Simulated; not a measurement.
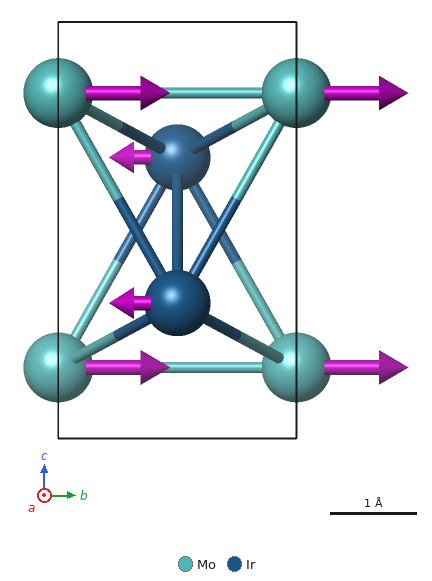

One vibrational mode of a crystal of MoIr at the zone centre. Displacements are drawn as purple arrows; their common scale and sign are arbitrary. A ball-and-stick model of the cell of the calculation, seen along the a axis.

Level of theory: DFT PBE, scalar-relativistic, plane waves, PAW. Settings: plane-wave cutoff 420 eV; k-point mesh 10 × 16 × 10; occupations fermi dirac; smearing width 0.15 eV; no spin polarisation.

The frequencies depend somewhat on the k-mesh and the smearing.

### Give the symmetry, activity and frequency of this mode.

This is the B₂u mode at 5.07 THz, optical level 5 of 9, counted from below, infrared-active by symmetry. The Mo sublattice moves against the Ir sublattice, along b; the kinetic energy is shared as Mo 67 %, Ir 33 %. In this calculation the crystal has no gap, so free carriers would screen its infrared response.

Run time: the PBE phonon run behind this took 30 min (wall time) on one thread of Intel Xeon at 2.5 GHz (Skylake/Cascade Lake), with a peak memory of 1.8 GiB. The host was shared, and the program was a development build.
